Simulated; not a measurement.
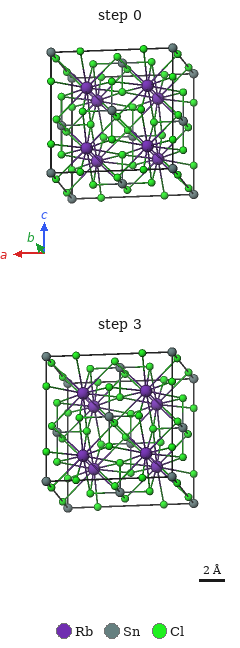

The structure of a crystal of Rb₂SnCl₆ (built on the database type) (coarse preliminary run) before (top) and after (bottom) a relaxation, at one scale.

The picture is a ball-and-stick view of the conventional cell (4 times the calculation's cell), seen from a free direction. Lengths and directions refer to the drawn axes.

Case: structure reported for this formula (Fm-3m, No. 225).

All numbers below come from DFT PBE, scalar-relativistic, plane waves, PAW. Settings: plane-wave cutoff 420 eV; k-point mesh 4 × 4 × 4; occupations gaussian; smearing width 0.1 eV; no spin polarisation; cell and atoms relaxed; force threshold 0.04 eV/Å; at most 70 steps.

> What changed between the two?

After 2 accepted moves (3 points after the start) the energy has fallen by 0.154 eV per cell of the calculation. Largest force component: 0.46 eV/Å at the start, 0.022 eV/Å at the end. The pressure goes from 2.55 to 0.08 GPa. At 1 point the geometry stayed and the basis and grid were re-selected for the new cell (energy shift of 3.3 meV per cell of the calculation at most each time). The largest moves relative to the cell, 0.034 Å, are those of Cl atoms. Rb and Sn stay in place. The drawn cell changes as follows: a = b = c 10.100 → 10.437 Å (+3.3 %); the volume changes by +10.3 %. Near-neighbour distances that change, for instance: Cl–Rb 3.572 → 3.692 Å, Cl–Sn 2.424 → 2.471 Å. The space group stays Fm-3m (No. 225). Cost: 25 s on 1 thread of Intel(R) Xeon(R) Platinum 8259CL CPU @ 2.50GHz (Skylake/Cascade Lake), with other jobs on the host, peak memory 0.58 GiB.
